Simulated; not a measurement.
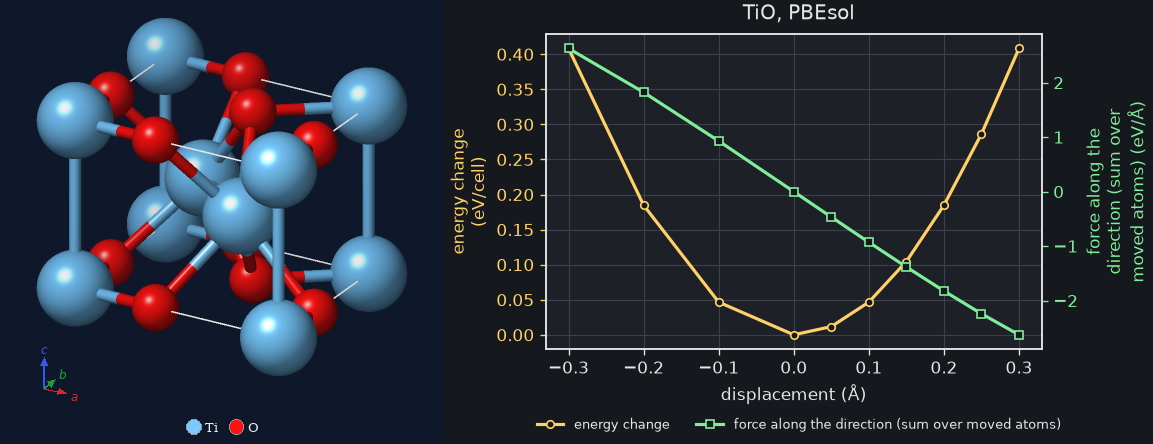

Calculation: one atom of a crystal moved along a line, all else fixed, by plane-wave density functional theory with PAW datasets, free energies less that of the undisturbed cell; scalar-relativistic. Level: PBEsol, no spin polarisation.

```
       setting                               value
   wave cutoff                              420 eV
        k mesh                            12×12×16
   occupations                            Gaussian
smearing width                             0.15 eV
       k shift              (0, 0, 0) (mesh steps)
         start                             relaxed
    moved atom                                   3
     direction  (0, 0, -1) (Cartesian unit vector)
```

The given structure:
```
CELL_PARAMETERS angstrom
4.95844 0.00000 0.00000
-2.47922 4.29413 0.00000
0.00000 0.00000 2.83597
ATOMIC_POSITIONS crystal
Ti 0.66667 0.33333 0.50000
Ti 0.33333 0.66667 0.50000
Ti 0.00000 0.00000 0.00000
O 0.60529 0.60529 0.00000
O 0.39471 0.00000 0.00000
O 0.00000 0.39471 0.00000
```

Caption: Energy change and force along the direction (sum over moved atoms) against displacement for TiO, space group P-62m (No. 189). The cell is drawn beside the plot.

The points at displacement −0.2, 0.1 and 0.3 follow from computed ones by symmetry.

The energy rises on both sides of the starting structure, which is therefore the lowest of these points. The energy change is 0.4083 eV/cell at displacement −0.30 Å and 0.4083 eV/cell at 0.30 Å; the lowest computed point is at displacement 0.00 Å (0.0000 eV/cell), in a single well. The force along the direction (sum over moved atoms) falls from 2.63 eV/Å at displacement −0.30 Å to −2.63 eV/Å at 0.30 Å, and changes sign near 0.00 Å. The harmonic force constant k (E = k x²/2 near the start) is 9.34 eV/Å².

Keep in mind: no spin polarisation, a magnetic state may lie lower.

Timing: 7 of the runs behind this (PBEsol single point; inputs of 6 atoms) needed 31 to 65 s of wall time each (median 47 s), on one thread of Arm Neoverse V1. Launch command: `dft run input.yaml --threads 1 --pin off --max-ram 2560MiB --backend cpu --events-out ev --progress --plain --runs-dir out`. The hosts were shared with other jobs. The program was a development build.
